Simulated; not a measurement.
Al2O3

Input

```
crystal:
  lattice:
    - [2.8623092274, 0.0, 0.0]
    - [-1.4311546137, 2.4788325044, 0.0]
    - [0.0, 0.0, 9.319616091]
  atoms:
    - { symbol: Al, position: [0.0, 0.0, 0.148764454] }
    - { symbol: Al, position: [0.0, 0.0, 0.851235546] }
    - { symbol: O, position: [0.3333333333, 0.6666666667, 0.2215798693] }
    - { symbol: O, position: [0.6666666667, 0.3333333333, 0.0] }
    - { symbol: O, position: [0.3333333333, 0.6666666667, 0.7784201307] }
basis:
  ecutwfc: 420
kpoints:
  mp_grid: { grid: [12, 12, 4] }
hamiltonian:
  xc: pbesol
scf:
  occupations: { method: gaussian, width: 0.05 }
output:
  forces: true
  stress: true
  eigenvalues: true
  write_density: true
  write_potential: true
  elf: true
  volumetric_format: npy
```

Command:

```sh
dft run input.yaml --threads 1 --pin off --max-ram 2560MiB --backend cpu --events-out ev --progress --plain --runs-dir out
```

Below, planes, directions and counts refer to the conventional cell (a = 2.86 Å, b = 2.86 Å, c = 9.32 Å, α = 90.00°, β = 90.00°, γ = 120.00°).

Space group P-6m2; a cell that goes back to a database of computed crystals (as listed there, or changed since), not necessarily the ambient phase.

The calculation used an electronic-structure code, DFT PBEsol, scalar-relativistic, plane waves, PAW.

Q: What will maps of the valence pseudo-density and electron localisation function show?

A: Al–O (1.79 Å): ρ is about 0.76 e/Å³ halfway; the ELF peaks at about 0.85 in the valence shell of O, 0.7 Å from its nucleus, and is about 0.85 at the midpoint.

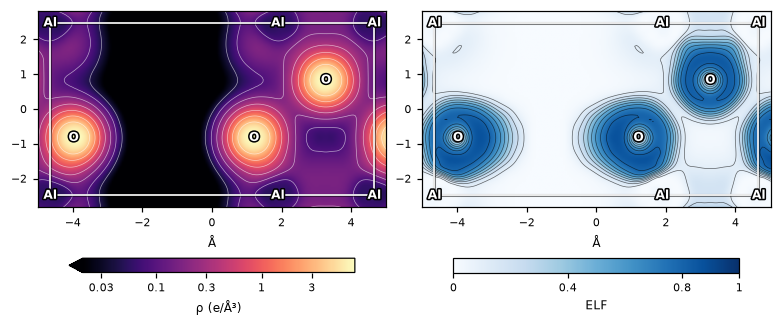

Computed valence pseudo-density and electron localisation function on the (110) plane of the conventional cell, in this order. 

Cost: the PBEsol single point behind this (5 atoms in its input) needed 8.8 s (wall time) on one thread of Intel Xeon Platinum 8259CL (Skylake/Cascade Lake), with a peak memory of 0.41 GiB. The host was shared, so the time is rough. The program was a development build.
